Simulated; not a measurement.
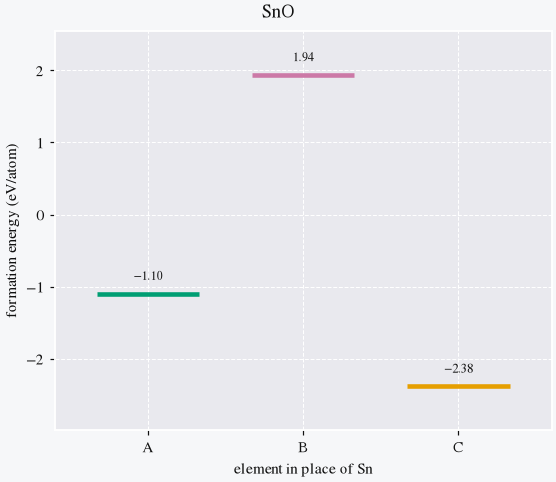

Plotted: formation energies of the crystals made by putting other elements on the sites of Sn for SnO, space group P4/nmm (No. 129). The labels are replaced by letters. In alphabetical order the cases are: C; Pb; Zr.

The given structure:
```
CELL_PARAMETERS angstrom
3.86830 0.00000 0.00000
0.00000 3.86830 0.00000
0.00000 0.00000 5.06620
ATOMIC_POSITIONS crystal
Sn 0.00000 0.50000 0.22880
Sn 0.50000 0.00000 0.77120
O 0.50000 0.50000 0.00000
O 0.00000 0.00000 0.00000
```

Method: elements put in turn on all sites of one element of the given relaxed cell, each crystal relaxed again keeping its symmetry; energy over elements is per atom, over the elements' standard states; plane waves with PAW datasets, Γ-centred k mesh; energies extrapolated to zero smearing. Level: PBE, no spin polarisation.

wave cutoff 420 eV.

Q: Which letter stands for which element in place of Sn?

A: A: Pb (−1.10 eV/atom); B: C (1.94 eV/atom); C: Zr (−2.38 eV/atom).

Note: weakly bound, no dispersion correction.

Run times: 4 timed runs behind this (PBE cell relaxation; inputs of 4 atoms) took 7.9 s to 1.9 min of wall time each, on 1 to 2 threads of various Intel Xeon processors. The hosts were shared, so the times are rough. The program was a development build.
